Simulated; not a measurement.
Sr$_{2}$CaWO$_{6}$: single-point calculation

System: Sr$_{2}$CaWO$_{6}$ (P2₁/c, 20 atoms in the cell).
Method: DFT PBE+U, scalar-relativistic, plane waves, PAW, Ueff = 6.2 eV on W d, no spin polarisation.

The structure derives from an entry of the Crystallography Open Database. It belongs to a series of runs on one base structure; here: the database's cell and atoms. Figures and captions count atoms from 1; the log counts them from 0 in places.

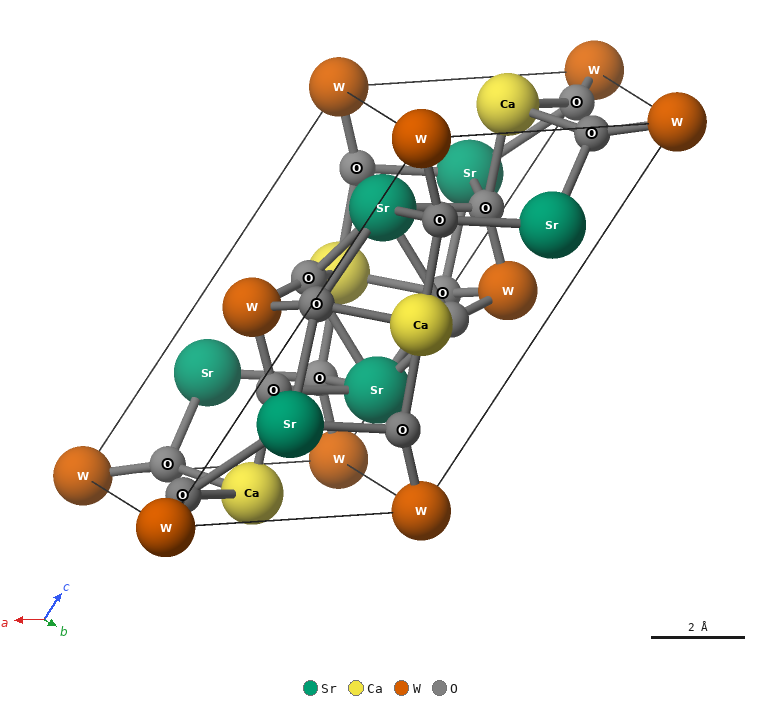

Figure 1. The structure (ball-and-stick view of the cell of the calculation, set on other vectors, seen at an oblique angle).

## Summary

```tsv
quantity	value
outcome	converged
space group (tolerance 0.01 Å)	P2₁/c (14)
electrons treated	160
free energy	−45401.1632 eV
Fermi energy	10.254 eV
gap on the k-point mesh	3.54 eV
pressure	6.18 GPa
largest force (length of the vector)	1.421 eV/Å
hardware	4 threads of Intel Xeon (Granite Rapids), 16 GiB of memory available, shared host
wall time	18 s (CPU time 70 s)
peak memory	1.9 GiB
```

Spin–orbit coupling is left out, which matters for W. The cell is under a pressure of 6.2 GPa at this level, so it is not at its equilibrium volume.

## Input
```yaml
crystal:
  lattice:
    - [5.8, 0.0, 0.0]
    - [0.0, 5.813, 0.0]
    - [-5.7951298684, 0.0, 8.206998555]
  atoms:
    - { symbol: Sr, position: [0.2512, 0.0358, 0.7502] }
    - { symbol: Sr, position: [0.7488, 0.5358, 0.7498] }
    - { symbol: Sr, position: [0.7488, 0.9642, 0.2498] }
    - { symbol: Sr, position: [0.2512, 0.4642, 0.2502] }
    - { symbol: Ca, position: [0.5, 0.5, 0.0] }
    - { symbol: Ca, position: [0.5, 0.0, 0.5] }
    - { symbol: W, position: [0.0, 0.5, 0.5] }
    - { symbol: W, position: [0.0, 0.0, 0.0] }
    - { symbol: O, position: [0.855, 0.518, 0.276] }
    - { symbol: O, position: [0.145, 0.018, 0.224] }
    - { symbol: O, position: [0.145, 0.482, 0.724] }
    - { symbol: O, position: [0.855, 0.982, 0.776] }
    - { symbol: O, position: [0.319, 0.331, 0.542] }
    - { symbol: O, position: [0.681, 0.831, 0.958] }
    - { symbol: O, position: [0.681, 0.669, 0.458] }
    - { symbol: O, position: [0.319, 0.169, 0.042] }
    - { symbol: O, position: [0.201, 0.783, 0.54] }
    - { symbol: O, position: [0.799, 0.283, 0.96] }
    - { symbol: O, position: [0.799, 0.217, 0.46] }
    - { symbol: O, position: [0.201, 0.717, 0.04] }
basis:
  ecutwfc: 420
kpoints:
  mp_grid: { grid: [6, 4, 4] }
hamiltonian:
  xc: pbe
  hubbard: { sites: [{ species: W, l: d, u_eff: 6.2 }] }
scf:
  occupations: { method: gaussian, width: 0.02 }
output:
  forces: true
  stress: true
  eigenvalues: true
  populations: true
```

Run as:
```bash
dft run input.yaml --threads 4 --pin off --max-ram 10240MiB --backend cpu --events-out ev --progress --plain --runs-dir out
```

## What the program printed
```
Sr: projections on atomic orbitals take those of the free atom [Ar 3d10] 4s2 4p6 5s2, of charge +0.00 (hamiltonian.pseudopotentials.projection_atoms); the dataset's partial waves leave at most 2.8e-6 of an orbital's norm unspanned inside its sphere
Ca: projections on atomic orbitals take those of the free atom [Ne] 3s2 3p6 4s2, of charge +0.00 (hamiltonian.pseudopotentials.projection_atoms); the dataset's partial waves leave at most 2.9e-7 of an orbital's norm unspanned inside its sphere
W: projections on atomic orbitals take those of the free atom [Kr 4d10 4f14] 5s2 5p6 5d4 6s2, of charge +0.00 (hamiltonian.pseudopotentials.projection_atoms); the dataset's partial waves leave at most 6.5e-5 of an orbital's norm unspanned inside its sphere
O: projections on atomic orbitals take those of the free atom [He] 2s2 2p4, of charge +0.00 (hamiltonian.pseudopotentials.projection_atoms); the dataset's partial waves leave at most 1.9e-8 of an orbital's norm unspanned inside its sphere
Engine: dft, x86_64-unknown-linux-gnu
Pseudopotentials: kind: paw
Pseudopotential: Sr, paw, valence charge 10, recommended cutoff 420 eV (normal), Sr.paw
Pseudopotential: Ca, paw, valence charge 10, recommended cutoff 420 eV (normal), Ca.paw
Pseudopotential: W, paw, valence charge 14, recommended cutoff 420 eV (normal), W.paw
Pseudopotential: O, paw, valence charge 6, recommended cutoff 420 eV (normal), O.paw
Functional definition: PBE
  parameter kappa = 0.804
  parameter beta = 0.06672455060314922
  exchange = pbe_x(kappa = kappa, mu = beta*pi^2/3)
  correlation = pbe_c(beta = beta)
Crystal: 20 atoms, lattice volume = 276.702 Å³
Basis set: ecut = 420 eV, 5431 PW (Γ), exchange–correlation on 80×80×144 points (8 copies of the dense FFT grid, shifted against one another)
Bands: 100, of which v1, the nominal top of the filled ones, is band 80 counted from 1 (79 counted from 0)
Symmetry: 4 space group operations
Space group: P21/c (ITA 14), of the structure as read, at distance tolerance 6.5e-5 Å
k-points: 42 of 96
Non-local potential: Sr, projectors of the file, l = 0: 3, l = 1: 2, l = 2: 2
Non-local potential: Ca, projectors of the file, l = 0: 3, l = 1: 2, l = 2: 2
Non-local potential: W, projectors of the file, l = 0: 3, l = 1: 2, l = 2: 2, l = 3: 1
Non-local potential: O, projectors of the file, l = 0: 2, l = 1: 2, l = 2: 1
PAW form: soft (Blöchl's): semilocal exchange-correlation on the pseudo side does not see the compensation charge
PAW one-centre angular grid: Sr, 110 points (default); XC on 64 Gauss nodes
PAW one-centre angular grid: Ca, 110 points (default); XC on 64 Gauss nodes
PAW one-centre angular grid: W, 590 points (default); XC on 64 Gauss nodes
PAW one-centre angular grid: O, 110 points (default); XC on 64 Gauss nodes
Initial density: superposition of atomic densities (chi_scale 0.1, normalization cell, long waves of neutral atoms under a Hubbard term (reshape's long-wave potential 0.02 eV rms, cloud 2.61 Å wide))
Initial wavefunctions: pseudopotential atomic-orbital guess
Functional: x = pbe(κ = 0.804, μ = 0.2195149727645171), c = pbe(β = 0.06672455060314922)
SCF iter   1: F=—  HF=-45419.063432 eV  |F-HF|=—  |Δ(HF+E_count)|=         —  Δρ=9.35e-2  dr2=6.42e1  ethr=3.10e-3  ⟨swp⟩=10.5  Hψ=24764  notcnv=0  defer=41
preconditioner: auto → Resta (q_TF=auto, 2.490 Å⁻¹)  ε∞=4.1  [insulator: Δε(μ)=3.542 eV  Ē_g=14.526 eV  σ=0.020 eV  W_gap=1.00  n_scr=66 (ndim 8)  ℏωp=25.6 eV  f_vac=0.000  D(μ)=0.00/eV (n_scr^D=0)  ε∞_Penn≈4.1]
SCF iter   2: F=—  HF=-45402.686021 eV  |F-HF|=—  |Δ(HF+E_count)|=    1.64e1  Δρ=3.89e-2  dr2=7.76e0  ethr=3.10e-3  ⟨swp⟩=5.9  Hψ=11363  notcnv=0  defer=564
SCF iter   3: F=—  HF=-45401.087242 eV  |F-HF|=—  |Δ(HF+E_count)|=    1.60e0  Δρ=1.57e-2  dr2=7.55e-1  ethr=3.10e-3  ⟨swp⟩=4.7  Hψ=7899  notcnv=0  defer=597
SCF iter   4: F=—  HF=-45401.294552 eV  |F-HF|=—  |Δ(HF+E_count)|=   2.07e-1  Δρ=1.54e-2  dr2=7.04e-1  ethr=4.72e-4  ⟨swp⟩=3.4  Hψ=7655  notcnv=0  defer=601
SCF iter   5: F=—  HF=-45401.155409 eV  |F-HF|=—  |Δ(HF+E_count)|=   1.39e-1  Δρ=3.00e-3  dr2=2.92e-2  ethr=4.40e-4  ⟨swp⟩=2.2  Hψ=6444  notcnv=0  defer=597
SCF iter   6: F=—  HF=-45401.161156 eV  |F-HF|=—  |Δ(HF+E_count)|=   5.75e-3  Δρ=1.33e-3  dr2=5.28e-3  ethr=1.82e-5  ⟨swp⟩=3.3  Hψ=5676  notcnv=0  defer=600
SCF iter   7: F=—  HF=-45401.163362 eV  |F-HF|=—  |Δ(HF+E_count)|=   2.21e-3  Δρ=8.21e-4  dr2=1.58e-3  ethr=3.30e-6  ⟨swp⟩=2.0  Hψ=6367  notcnv=0  defer=597
SCF iter   8: F=—  HF=-45401.163231 eV  |F-HF|=—  |Δ(HF+E_count)|=   1.31e-4  Δρ=2.42e-4  dr2=1.51e-4  ethr=9.89e-7  ⟨swp⟩=2.0  Hψ=6088  notcnv=0  defer=597
SCF iter   9: F=—  HF=-45401.163261 eV  |F-HF|=—  |Δ(HF+E_count)|=   3.04e-5  Δρ=4.71e-5  dr2=6.89e-6  ethr=9.46e-8  ⟨swp⟩=2.7  Hψ=6684  notcnv=0  defer=597
SCF iter  10: F=—  HF=-45401.163177 eV  |F-HF|=—  |Δ(HF+E_count)|=   8.44e-5  Δρ=2.18e-5  dr2=1.14e-6  ethr=4.31e-9  ⟨swp⟩=2.0  Hψ=6198  notcnv=0  defer=597
SCF iter  11: F=—  HF=-45401.163177 eV  |F-HF|=—  |Δ(HF+E_count)|=   2.07e-8  Δρ=8.36e-6  dr2=1.84e-7  ethr=7.13e-10  ⟨swp⟩=2.0  Hψ=6123  notcnv=0  defer=597
SCF iter  12: F=-45401.163177 eV  HF=-45401.163177 eV  |F-HF|=4.53e-9  |Δ(HF+E_count)|=   2.15e-8  Δρ=2.36e-6  dr2=1.76e-8  ethr=6.25e-11  ⟨swp⟩=18.7  Hψ=24503  notcnv=0
SCF 1 converged in 12 iterations: F = -45401.163177 eV  dr2 = 1.76e-8
  greatest PAW one-centre occupation: 1.000 electrons in one spin orbital (limit 2), on the W atom at site 7 (counted from 0), in its partial waves of l = 0
```

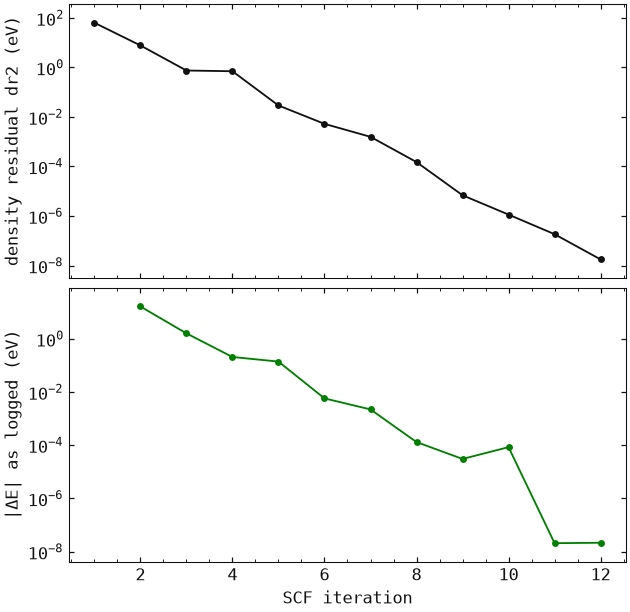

Figure 2. Convergence of the self-consistent field: density residual dr2 and size of the energy change against the SCF iteration. The residual falls at every step.

```
SCF converged after 12 iterations
Free energy (F): -45401.163177 eV
Harris-Foulkes:  -45401.163177 eV  (|F-HF|=4.53e-9)
Internal energy: -45401.163177 eV  (E = F + TS)
E sigma→0 (E₀):  -45401.163177 eV
Fermi energy:    10.253833 eV
--- Per-component energies (eV) ---
  E_band       = -907.758100
  E_kinetic    = 4559.285753
  E_local      = -10035.085744  (includes V_loc(G=0)·N_el)
  E_nonlocal   = 1503.126872
  E_hartree    = 3320.321304
  E_xc         = -2400.731033
  E_vxc        = -2615.531828  (∫ρ·V_xc dr)
  E_hubbard    = 14.253579  (on-site DFT+U / exact-exchange correction)
  E_vhub       = 6.083855  (the Hubbard potential's part of the band-sum identity)
  E_paw        = -31514.574796  (= ΣΔE_a)
  E_vpaw       = -966.312258  (= ΣTr[D̂ρ^β])
  E_aug_tail   = 0.029457  (compensation charges beyond the density's cutoff)
  E_ewald      = -10847.788569
  E_smearing   = -0.000000  (= −TS)
  E_closure    = -0.000000  (closes the sum)
  Σ components = -45401.163177   (vs F -45401.163177, Δ=0.00e0)
--- Forces (eV/Å), atoms counted from 1 ---
  atom   1  Sr     0.00779289     0.22590739    -0.05546239
  atom   2  Sr    -0.00779289     0.22590739     0.05546239
  atom   3  Sr    -0.00779289    -0.22590739     0.05546239
  atom   4  Sr     0.00779289    -0.22590739    -0.05546239
  atom   5  Ca     0.00000000     0.00000000     0.00000000
  atom   6  Ca     0.00000000     0.00000000     0.00000000
  atom   7  W      0.00000000     0.00000000     0.00000000
  atom   8  W      0.00000000    -0.00000000     0.00000000
  atom   9  O      0.22440068     0.24147917    -1.38248901
  atom  10  O     -0.22440068     0.24147917     1.38248901
  atom  11  O     -0.22440068    -0.24147917     1.38248901
  atom  12  O      0.22440068    -0.24147917    -1.38248901
  atom  13  O      0.71975582    -0.73789115    -0.01120377
  atom  14  O     -0.71975582    -0.73789115     0.01120377
  atom  15  O     -0.71975582     0.73789115     0.01120377
  atom  16  O      0.71975582     0.73789115    -0.01120377
  atom  17  O      0.79870655     0.58178299    -0.01654844
  atom  18  O     -0.79870655     0.58178299     0.01654844
  atom  19  O     -0.79870655    -0.58178299     0.01654844
  atom  20  O      0.79870655    -0.58178299    -0.01654844
  max |Σ_I F_I| component: 2.22e-16 eV/Å
--- Stress (GPa, compression-positive) ---
        5.426076      -0.000000      -0.201703
       -0.000000       5.656731       0.000000
       -0.201703       0.000000       7.446101
  P = ⅓ Tr σ = 6.1763 GPa (61.763 kbar)
--- Band table (eV; the first three rows and the last of 42) ---
  k-point 0: bands = ["-66.2164", "-66.2164", "-30.4662", "-30.4659", "-30.4273", "-30.4273", "-30.4089", "-30.4089", "-28.9963", "-28.9949", "-23.7698", "-23.7565", "-23.7409", "-23.7342", "-10.3516", "-10.3463", "-10.2800", "-10.2761", "-10.2653", "-10.2610", "-8.8033", "-8.5500", "-8.1562", "-8.1166", "-7.9721", "-7.8426", "-7.5786", "-7.4257", "-7.2105", "-7.0458", "-6.9741", "-6.9461", "-5.8968", "-5.8579", "-5.8126", "-5.7276", "-5.6892", "-5.6176", "-5.6140", "-5.5851", "-5.5729", "-5.2840", "-5.2638", "-5.0514", "4.0887", "4.2986", "4.3411", "4.5430", "4.6201", "4.6528", "4.8208", "4.9278", "4.9814", "5.0279", "5.1097", "5.1464", "6.2383", "6.4707", "6.4984", "6.5817", "6.6019", "6.6587", "7.1335", "7.2810", "7.3595", "7.5050", "7.6453", "7.6572", "7.7516", "7.7807", "7.8387", "8.0372", "8.0492", "8.0547", "8.1316", "8.1890", "8.2395", "8.2617", "8.2792", "8.3737", "12.0231", "12.2985", "12.4073", "12.4120", "12.8549", "13.0715", "14.0071", "14.9276", "15.1822", "15.2664", "15.2728", "15.3971", "15.5534", "15.5717", "15.5750", "15.7220", "15.7418", "15.8305", "15.8778", "16.0098"]
  k-point 1: bands = ["-66.2164", "-66.2164", "-30.4662", "-30.4660", "-30.4273", "-30.4272", "-30.4089", "-30.4089", "-28.9962", "-28.9952", "-23.7679", "-23.7585", "-23.7399", "-23.7352", "-10.3683", "-10.3664", "-10.2800", "-10.2784", "-10.2697", "-10.2642", "-8.7349", "-8.5261", "-8.0743", "-8.0541", "-7.9559", "-7.8615", "-7.5959", "-7.4199", "-7.2770", "-7.0753", "-7.0572", "-7.0162", "-5.8945", "-5.8812", "-5.7223", "-5.7005", "-5.6689", "-5.6513", "-5.6061", "-5.5644", "-5.4737", "-5.3288", "-5.3240", "-5.1169", "4.2300", "4.3685", "4.4568", "4.5420", "4.6616", "4.6742", "4.8452", "4.9321", "4.9734", "4.9973", "5.0806", "5.1059", "6.3136", "6.4626", "6.4705", "6.5655", "6.5712", "6.6346", "7.1731", "7.1918", "7.3286", "7.3731", "7.5362", "7.6019", "7.7001", "7.8372", "7.8847", "7.9196", "8.0481", "8.0534", "8.1267", "8.1755", "8.1940", "8.2729", "8.2909", "8.3693", "12.1044", "12.3153", "12.4891", "12.5126", "12.8522", "13.0089", "14.2771", "14.9474", "15.0716", "15.1668", "15.2009", "15.3945", "15.4137", "15.4633", "15.7268", "15.7626", "15.7968", "15.9489", "15.9505", "16.2120"]
  k-point 2: bands = ["-66.2164", "-66.2164", "-30.4661", "-30.4661", "-30.4272", "-30.4272", "-30.4089", "-30.4089", "-28.9958", "-28.9958", "-23.7632", "-23.7632", "-23.7375", "-23.7375", "-10.3866", "-10.3866", "-10.2781", "-10.2781", "-10.2710", "-10.2710", "-8.5985", "-8.5985", "-7.9316", "-7.9316", "-7.9149", "-7.9149", "-7.5871", "-7.5871", "-7.2062", "-7.2062", "-7.0989", "-7.0989", "-5.8905", "-5.8905", "-5.6936", "-5.6936", "-5.6378", "-5.6378", "-5.5154", "-5.5154", "-5.4277", "-5.4277", "-5.2826", "-5.2826", "4.4305", "4.4305", "4.4980", "4.4980", "4.7739", "4.7739", "4.8640", "4.8640", "5.0116", "5.0116", "5.0436", "5.0436", "6.3683", "6.3683", "6.4705", "6.4705", "6.5826", "6.5826", "7.2851", "7.2851", "7.3124", "7.3124", "7.4188", "7.4188", "7.5610", "7.5610", "8.0067", "8.0067", "8.0389", "8.0389", "8.2001", "8.2001", "8.2405", "8.2405", "8.2733", "8.2733", "12.2303", "12.2303", "12.7282", "12.7282", "12.7888", "12.7888", "14.8629", "14.8629", "15.0038", "15.0038", "15.1154", "15.1154", "15.3962", "15.3962", "15.8061", "15.8061", "15.9652", "15.9652", "16.1015", "16.1015"]
  k-point 41: bands = ["-66.2164", "-66.2164", "-30.4660", "-30.4660", "-30.4274", "-30.4274", "-30.4090", "-30.4090", "-28.9950", "-28.9950", "-23.7567", "-23.7567", "-23.7408", "-23.7408", "-10.3589", "-10.3589", "-10.2911", "-10.2911", "-10.2699", "-10.2699", "-8.8311", "-8.8311", "-7.9039", "-7.9039", "-7.8082", "-7.8082", "-7.5206", "-7.5206", "-7.4726", "-7.4726", "-6.9888", "-6.9888", "-5.7915", "-5.7915", "-5.7698", "-5.7698", "-5.7388", "-5.7388", "-5.2982", "-5.2982", "-5.2967", "-5.2967", "-5.1805", "-5.1805", "4.1165", "4.1165", "4.2696", "4.2696", "4.5520", "4.5520", "4.8375", "4.8375", "5.1626", "5.1626", "5.3274", "5.3274", "6.1859", "6.1859", "6.3806", "6.3806", "6.5423", "6.5423", "6.9851", "6.9851", "7.3659", "7.3659", "7.4433", "7.4433", "7.7129", "7.7129", "7.9555", "7.9555", "7.9563", "7.9563", "8.0321", "8.0321", "8.1121", "8.1121", "8.3755", "8.3755", "12.0772", "12.0772", "12.9088", "12.9088", "13.0996", "13.0996", "14.9206", "14.9206", "15.2893", "15.2893", "15.6920", "15.6920", "15.7099", "15.7099", "15.9454", "15.9454", "16.2897", "16.2897", "16.7616", "16.7616"]
Occupation matrices written to [file]
--- Löwdin populations: 20 sites ---
  site symbol       q [e]
     0     Sr      8.2753
     1     Sr      8.2753
     2     Sr      8.2753
     3     Sr      8.2753
     4     Ca      8.3328
     5     Ca      8.3328
     6      W     12.0924
     7      W     12.0924
     8      O      7.0105
     9      O      7.0105
    10      O      7.0105
    11      O      7.0105
    12      O      7.0167
    13      O      7.0167
    14      O      7.0167
    15      O      7.0167
    16      O      7.0182
    17      O      7.0182
    18      O      7.0182
    19      O      7.0182
  spilling = 0.011668 (of n_electrons = 160.000000)
```

## File populations.tsv
```
# site	symbol	l	j	q
# orbitals = lowdin
# n_electrons = 160.000000
# spilling = 0.011668
# projection_atom_Sr: [Ar 3d10] 4s2 4p6 5s2
# projection_atom_Ca: [Ne] 3s2 3p6 4s2
# projection_atom_W: [Kr 4d10 4f14] 5s2 5p6 5d4 6s2
# projection_atom_O: [He] 2s2 2p4
0	Sr	0_4S	-	1.966201
0	Sr	0_5S	-	0.331337
0	Sr	1_4P	-	5.977754
1	Sr	0_4S	-	1.966201
1	Sr	0_5S	-	0.331337
1	Sr	1_4P	-	5.977754
2	Sr	0_4S	-	1.966201
2	Sr	0_5S	-	0.331337
2	Sr	1_4P	-	5.977754
3	Sr	0_4S	-	1.966201
3	Sr	0_5S	-	0.331337
3	Sr	1_4P	-	5.977754
4	Ca	0_3S	-	1.981934
4	Ca	0_4S	-	0.365720
4	Ca	1_3P	-	5.985189
5	Ca	0_3S	-	1.981934
5	Ca	0_4S	-	0.365720
5	Ca	1_3P	-	5.985189
6	W	0_5S	-	1.966629
6	W	0_6S	-	0.508654
6	W	1_5P	-	5.989058
6	W	2_5D	-	3.628052
7	W	0_5S	-	1.966629
7	W	0_6S	-	0.508654
7	W	1_5P	-	5.989058
7	W	2_5D	-	3.628052
8	O	0_2S	-	1.813589
8	O	1_2P	-	5.196880
9	O	0_2S	-	1.813589
9	O	1_2P	-	5.196880
10	O	0_2S	-	1.813589
10	O	1_2P	-	5.196880
11	O	0_2S	-	1.813589
11	O	1_2P	-	5.196880
12	O	0_2S	-	1.817504
12	O	1_2P	-	5.199229
13	O	0_2S	-	1.817504
13	O	1_2P	-	5.199229
14	O	0_2S	-	1.817504
14	O	1_2P	-	5.199229
15	O	0_2S	-	1.817504
15	O	1_2P	-	5.199229
16	O	0_2S	-	1.818673
16	O	1_2P	-	5.199484
17	O	0_2S	-	1.818673
17	O	1_2P	-	5.199484
18	O	0_2S	-	1.818673
18	O	1_2P	-	5.199484
19	O	0_2S	-	1.818673
19	O	1_2P	-	5.199484
```

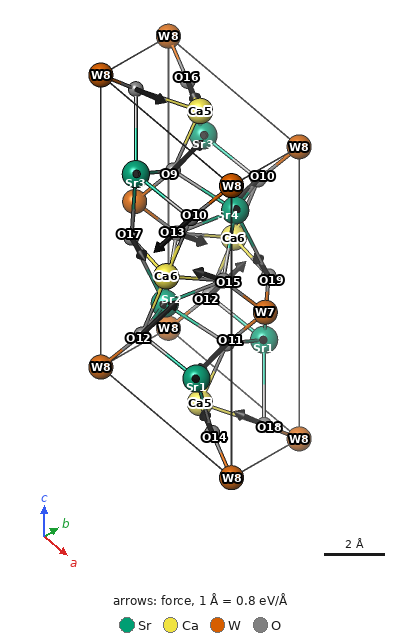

Figure 3. Forces on the atoms as black arrows (ball-and-stick view of the cell of the calculation, set on other vectors, seen slightly off an axis; atoms are numbered from 1 in the order of the input). The largest act on O9, O10, O11, O12 (1.42 eV/Å); O13, O14, O15, O16 (1.03 eV/Å); O17, O18, O19, O20 (0.99 eV/Å). The geometry is not a stationary point of this energy.
